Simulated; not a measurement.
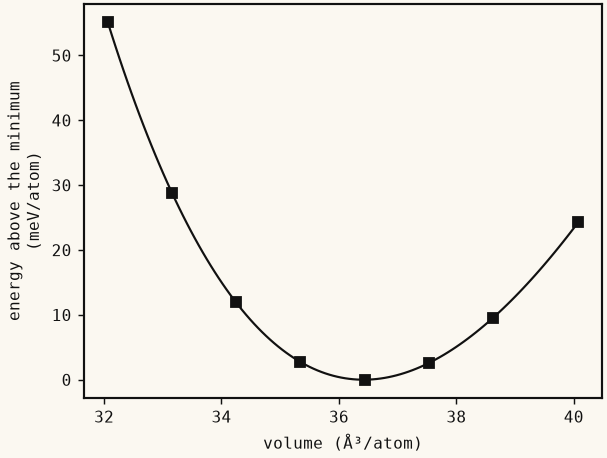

Plotted: energy above the minimum against volume.

Method: third-order Birch-Murnaghan fit to density functional energies at scaled volumes of the given relaxed cell, shape and atoms relaxed at each volume; energies count from the fitted minimum; plane waves with PAW datasets, Γ-centred k mesh. Level: PBE, no spin polarisation.

Question: For which of these solids was it computed?
A. GaPO₄, P3_121 (No. 152)
B. RbAlF₄, P4/mmm (No. 123)
C. AgI, P6_3mc (No. 186)

Answer: C, AgI: energy above the minimum from 0.0 meV/atom to 55.1 meV/atom, V0 36.42 Å³/atom, B0 25.9 GPa. The others give: RbAlF₄, energy above the minimum from 0.0 meV/atom to 45.6 meV/atom, V0 14.78 Å³/atom, B0 52.1 GPa; GaPO₄, energy above the minimum from 0.0 meV/atom to 27.6 meV/atom, V0 13.6 Å³/atom, B0 37 GPa.

Time and hardware: 24 of the runs behind this (inputs of 4 to 18 atoms) took 16 to 67 s of wall time each (median 24 s), on 1 to 4 threads of Arm Neoverse V1 or Arm Neoverse V2. The hosts were shared, so the times are rough. The program was a development build.
